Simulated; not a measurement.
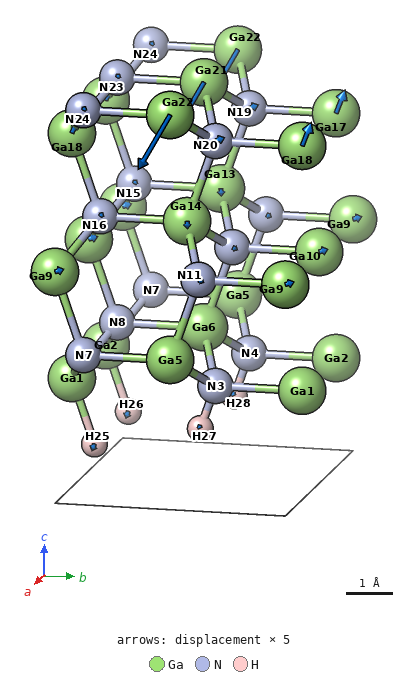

A constrained relaxation of a slab of composition Ga3HN3 (cut from the P6_3mc phase). The starting structure is drawn; blue arrows show the displacements, 5 times their true length.

A ball-and-stick model of the cell of the calculation, outlined in the plane, without the vacuum (origin shifted), seen slightly off an axis.

Case: clean slab, lower planes held. The slab is the (1 0 0) face of GaN. 8 atoms are held fixed.

Level of theory: DFT PBE+D3(BJ), scalar-relativistic, plane waves, PAW. Set-up: plane-wave cutoff 420 eV; k-point mesh 3 × 3 × 1; occupations gaussian; smearing width 0.05 eV; no spin polarisation; dipole correction; atoms relaxed in a fixed cell; force threshold 0.03 eV/Å; at most 70 steps.

Atoms of which element are displaced furthest, and by how much?

Gallium: up to 0.30 Å, against 0.05 Å for nitrogen.

What happened in the run?

Over 4 geometry steps the energy falls by 1.017 eV per cell of the calculation. The largest force component left free by the constraints goes from 2.1 to 0.014 eV/Å. The largest moves, 0.30 Å, are those of Ga atoms. By element the largest moves are Ga 0.30 Å, N 0.05 Å, H 0.04 Å. The cell stays as it was. Some distances before and after: Ga–N 1.962 → 1.824 Å, Ga–N 1.954 → 2.033 Å, Ga–N 1.954 → 1.902 Å, Ga–H 1.550 → 1.580 Å. Among the angles between lasting bonds that change: Ga–N–Ga 109.7° → 99.7°, N–Ga–N 109.2° → 118.8°, Ga–N–Ga 109.2° → 114.8°.

A run of the PBE+D3(BJ) relaxation behind this (28 atoms in its input) needed 1.7 min (wall time) on 4 threads of Arm Neoverse V1, with a peak memory of 2 GiB. The command was `dft run input.yaml --threads 4 --pin off --max-ram 10240MiB --backend cpu --events-out ev --progress --plain --runs-dir out`. The host was shared with other jobs. The program was a development build.
